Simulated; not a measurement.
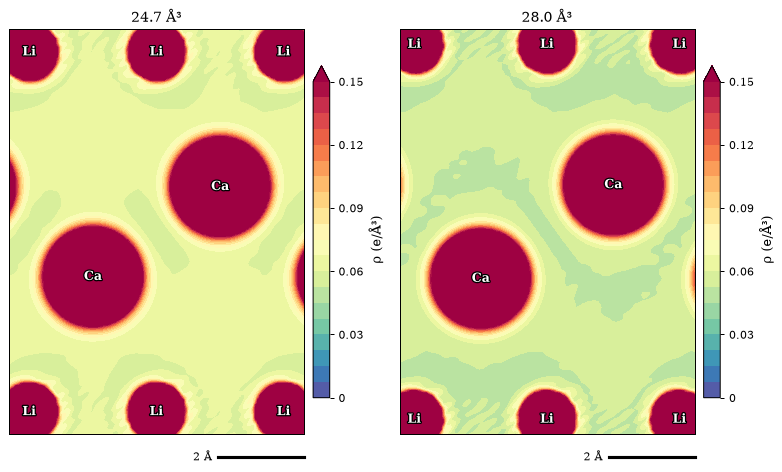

Li$_{2}$Ca. The valence charge density (pseudo) of cells scaled evenly to different volumes (given per atom above each panel), on the (11̄0) plane of each (indices in the axes of the cell below), at one length scale and on one colour scale.

Method: DFT PBEsol, scalar-relativistic, plane waves, PAW.

Core electrons are frozen (PAW), and the valence fields are smoothed inside the atomic spheres.

The largest cell:

```cif
data_structure
_symmetry_space_group_name_H-M 'P 1'
_symmetry_Int_Tables_number 1
_cell_length_a 6.1917
_cell_length_b 6.1917
_cell_length_c 6.1917
_cell_angle_alpha 60.000
_cell_angle_beta 60.000
_cell_angle_gamma 60.000
_cell_volume 167.85
loop_
_atom_site_label
_atom_site_type_symbol
_atom_site_fract_x
_atom_site_fract_y
_atom_site_fract_z
_atom_site_occupancy
Li1 Li 0.12500 0.12500 0.12500 1
Li2 Li 0.62500 0.12500 0.12500 1
Li3 Li 0.12500 0.12500 0.62500 1
Li4 Li 0.12500 0.62500 0.12500 1
Ca1 Ca 0.50000 0.50000 0.50000 1
Ca2 Ca 0.75000 0.75000 0.75000 1
```

| volume (Å³/atom) | Li–Li contact in the plane (Å) | ρ at its midpoint (e/Å³) | pressure (GPa) | 
| --- | --- | --- | --- |
| 24.72 | 2.971 | 0.060 | 1.8 | 
| 27.16 | 3.065 | ? | ? | 
| 27.97 | 3.096 | 0.052 | −0.4 | 

Q: What values belong in the row with question marks?

A: Over the known rows ln ρ falls by 1.14 per Å of Li–Li distance (the line through the two), which gives 0.054 e/Å³ at 3.065 Å; the calculation gives 0.055 e/Å³. For the pressure, a straight line in volume between the neighbouring rows gives 0.1 GPa; the calculation gives 0.0.

Cost: 3 timed runs behind this (PBEsol single point; inputs of 6 atoms) took 7.3 to 78 s of wall time each, on one thread of Arm Neoverse V1. Launch command: `dft run input.yaml --threads 1 --pin off --max-ram 2560MiB --backend cpu --events-out ev --progress --plain --runs-dir out`. The hosts were shared with other jobs. The program was a development build.
